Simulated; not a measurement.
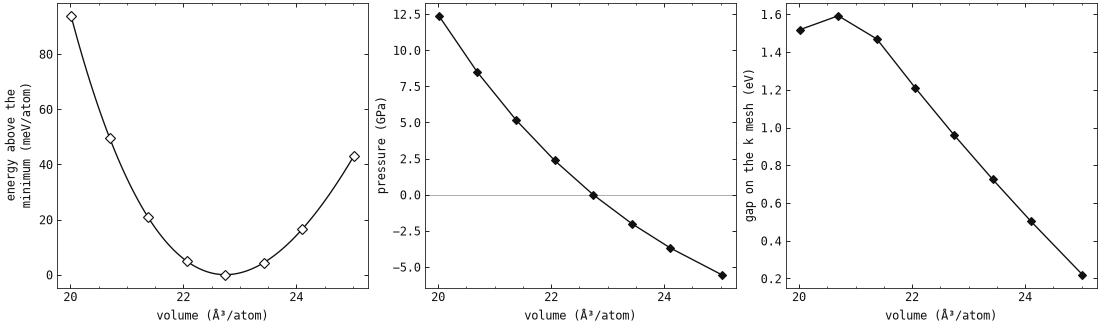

The picture above shows the energy above the minimum, pressure and gap on the k mesh against volume for GaAs, space group F-43m (No. 216).

Cell as given: a = 4.007 Å, b = 4.007 Å, c = 4.007 Å, α = 60.00°, β = 60.00°, γ = 60.00°; 2 atoms.

Method: third-order Birch-Murnaghan fit to density functional energies at scaled volumes of the given relaxed cell, shape and atoms relaxed at each volume (as far as symmetry leaves them free); energies count from the fitted minimum; plane waves with PAW datasets, Γ-centred k mesh. Level: r2SCAN, no spin polarisation.

- wave cutoff: 500 eV
- k mesh: 8×8×8
- occupations: Gaussian
- smearing width: 0.02 eV

Give the fitted equation-of-state parameters.

A third-order Birch–Murnaghan fit gives V0 = 22.74 Å³/atom, B0 = 72.4 GPa and B′ = 4.6.

Read off the course of the pressure.

It falls from 12.38 GPa at volume 20.013 Å³/atom to −5.54 GPa at 25.016 Å³/atom, and changes sign near 22.74 Å³/atom.

Limits of the calculation: a crossing between the sampled k points may be missed.

The computed values:

```tsv
volume (Å³/atom)	energy above the minimum (meV/atom)	pressure (GPa)	gap on the k mesh (eV)
20.013	93.8	12.38	1.518
20.695	49.6	8.47	1.592
21.378	20.8	5.17	1.469
22.060	4.9	2.37	1.209
22.742	0.0	0.00	0.961
23.425	4.4	-2.00	0.726
24.107	16.6	-3.69	0.502
25.016	43.0	-5.54	0.220
```

Wall times with 2 atoms in the input, where recorded: r2SCAN single point (7 runs), 3.3 to 6.9 s each on one thread; r2SCAN cell relaxation, 14 s on 2 threads. They ran on various Arm Neoverse and Intel Xeon processors. Each time covers all that its run computed. The hosts were shared with other jobs. The program was a development build.
